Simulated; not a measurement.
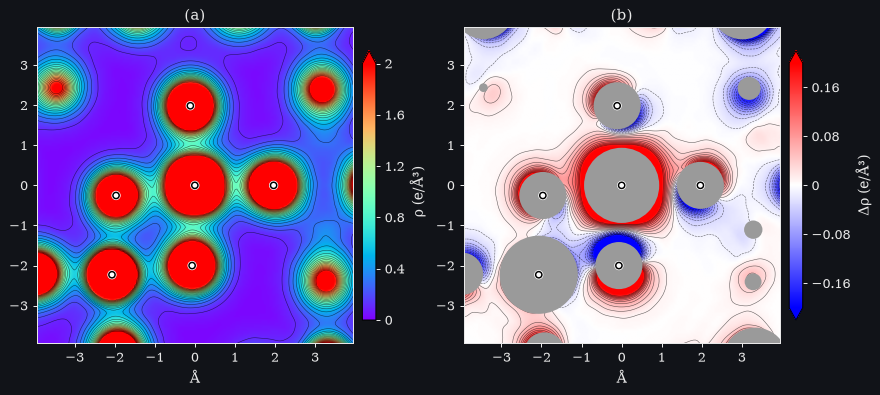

A point defect in TiO2, in a 54-site supercell (relaxed): (a) valence pseudo-density and (b) its difference from the perfect crystal, on a plane through the defect site (centre) and two of its neighbours; periodic copies of the defect may show near the edges. Circles mark nuclei; grey discs cover the cores in (b).

Host space group P1; k mesh 2×1×2, Gaussian smearing of 0.05 eV; spin-polarised. The host cell comes from a database of computed structures, not from a measurement. Periodic copies of the defect are only 7.2 Å apart, so its states may overlap. The defect started at one place with small seeded moments; other sites and spin states weren't tried.

The calculation used DFT PBE, scalar-relativistic, plane waves, PAW.

Question: Which defect is it: interstitial H, Re on a titanium site or a titanium vacancy?

Answer: Re on a titanium site: the site holds an atom whose density differs from that of its host twins. Counted by group (filled d shells left out), the cell holds 3 valence electrons more than the perfect one, and a moment of 3.0 μB.

Run times: 3 timed runs behind this (inputs of 54 atoms) took 5.9 s to 2.3 min of wall time each, on 8 threads of Arm Neoverse V2. Launch command: `dft run input.yaml --threads 8 --pin off --max-ram 16384MiB --backend cpu --events-out ev --progress --plain --runs-dir out`. The machines were shared, so the times are rough. The program was a development build.
